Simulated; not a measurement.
**LaCo$_{2}$P$_{2}$: densities and their changes**

Space group I4/mmm; the calculation finds a residual pressure of about −4 GPa at this fixed cell; spin-polarised. Net moment 1.1 μB in the 5-atom cell of the calculation; other magnetic orders weren't tried. The cell comes from a database of computed structures, not from a measurement.

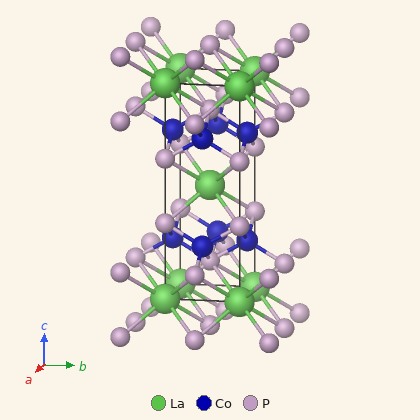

The conventional cell.

```
La Co P
1.0
     3.80038    0.00000    0.00000
     0.00000    3.80038    0.00000
     0.00000    0.00000   11.01410
La Co P
2 4 4
Direct
  0.00000 0.00000 0.00000
  0.50000 0.50000 0.50000
  0.00000 0.50000 0.25000
  0.50000 0.00000 0.75000
  0.50000 0.00000 0.25000
  0.00000 0.50000 0.75000
  0.00000 0.00000 0.35035
  0.50000 0.50000 0.85035
  0.50000 0.50000 0.14965
  0.00000 0.00000 0.64965
```

Level of theory: DFT PBEsol, scalar-relativistic, plane waves, PAW.

Core electrons are frozen (PAW), so the maps are meaningful between the atoms, not at the nuclei.

## 1. Bonding charge

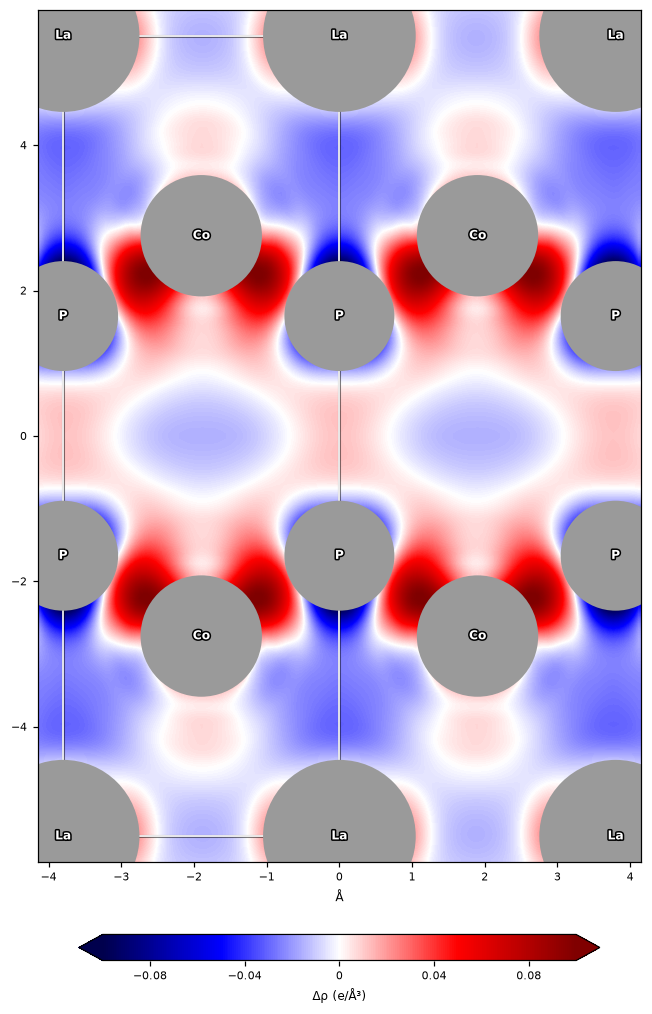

Bonding charge density, ρ(crystal) − Σ ρ(neutral atoms): a map on the (010) plane of the conventional cell, with grey discs over the atomic cores. Cores are masked to 1.0 Å (La), 0.8 Å (Co) and 0.8 Å (P).

What does the deformation density say about the bonding?

Co–P (2.20 Å): Δρ is +0.09 e/Å³ at the midpoint.
Co–Co (2.69 Å): Δρ is +0.015 e/Å³ at the midpoint (this contact isn't in the plane drawn).
La–P (3.15 Å): Δρ is about zero at the midpoint, so little or no bond charge builds up halfway (this contact isn't in the plane drawn).
Co–La (3.35 Å): Δρ is −0.011 e/Å³ at the midpoint.
Over the whole cell, outside the masked cores, the largest gain lies at the edge of the masked core of Co, and the largest loss lies at the edge of the masked core of P.
In all about 0.14 e an atom is rearranged against the free atoms.
Bader charges: La +1.43, Co +0.02 and P −0.73 e.

## 2. Taking out a sublattice

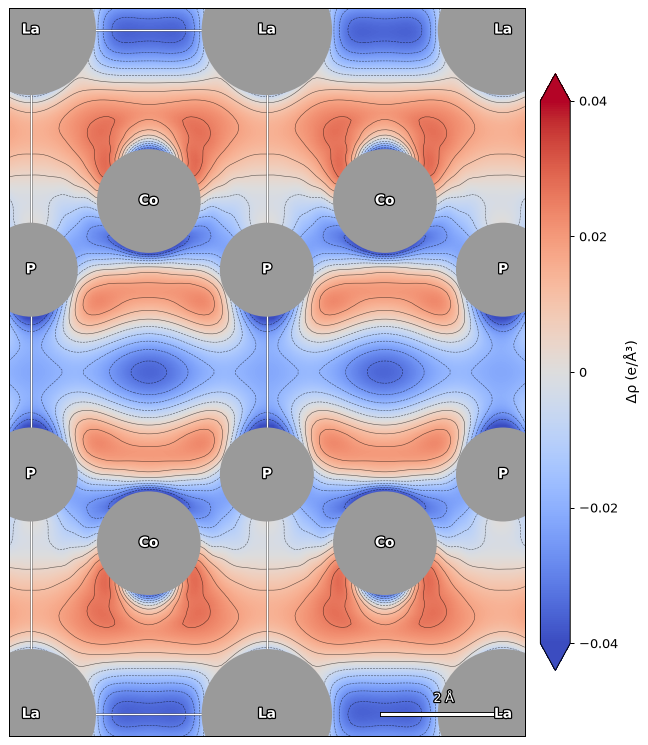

*Density of the crystal less the densities of its La sublattice and of the rest (Co and P), each computed alone with the atoms in place (the rest with spin, the La sublattice without): a map on the (010) plane of the conventional cell, with grey discs over the atomic cores. Cores are masked to 1.0 Å (La), 0.8 Å (Co) and 0.8 Å (P).*

What does the difference density show?

Over the whole cell, outside the masked cores, the largest gain, 0.03 e/Å³, lies 1.0 Å from a cobalt nucleus, and the largest loss, 0.04 e/Å³, lies 1.6 Å from a lanthanum nucleus.
- About 0.6 e is rearranged for each La atom.
- By Bader's partition La carries +1.43 e, so it gives electrons to the rest.

How much energy binds the La sublattice to the rest, with both frozen?

E(crystal) − E(La sublattice) − E(rest) is −6.2 eV for each La atom (negative: bound). The references are the frozen sublattices, not the elements, so this isn't a formation energy. A moment in a sublattice run without spin would make it less negative.

## 3. Moving an atom

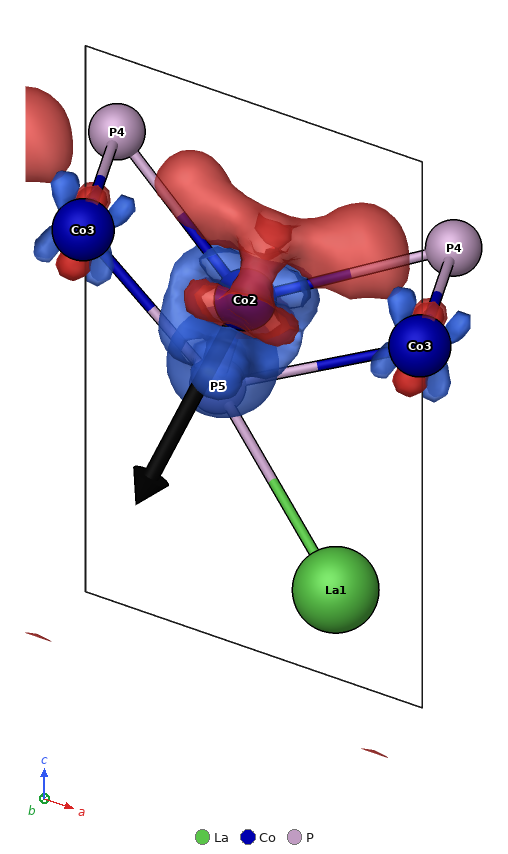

Co2 was moved by 0.15 Å roughly along [−1 0 −1] in the axes of the cell drawn (arrow, not to scale). Change of the density less the rigid motion of the neutral atom's own density: blue surfaces at +0.015 and red ones at −0.015 e/Å³, in the cell of the calculation (origin moved) seen along the b axis.

How do the electrons respond beyond following the atom?

About 0.17 e is rearranged in the cell. Outside the cores the largest gain, 0.05 e/Å³, lies 1.0 Å from a phosphorus nucleus and 1.1 Å from a cobalt one, and the largest loss, 0.04 e/Å³, lies 1.1 Å from a cobalt nucleus and 1.3 Å from a phosphorus one.

How much does the computed force on the atom change?

The force on it changes by 1.54 eV/Å along the move, against it: a stiffness of about 10 eV/Å² for this sublattice shift.

## 4. Putting it together

Charge passes from La (Pauling electronegativity 1.10, the largest loss an atom) to P (2.19, the largest gain), the direction that the scale predicts; the Bader charges fall short of whole formal charges, as they usually do.

Timing: 4 timed runs behind this took 8.1 s to 9.8 min of wall time each, on 2 threads of Arm Neoverse N1. Launch command: `dft run input.yaml --threads 2 --pin off --max-ram 4096MiB --backend cpu --events-out ev --progress --plain --runs-dir out`. The hosts were shared, so the times are rough. The program was a development build.
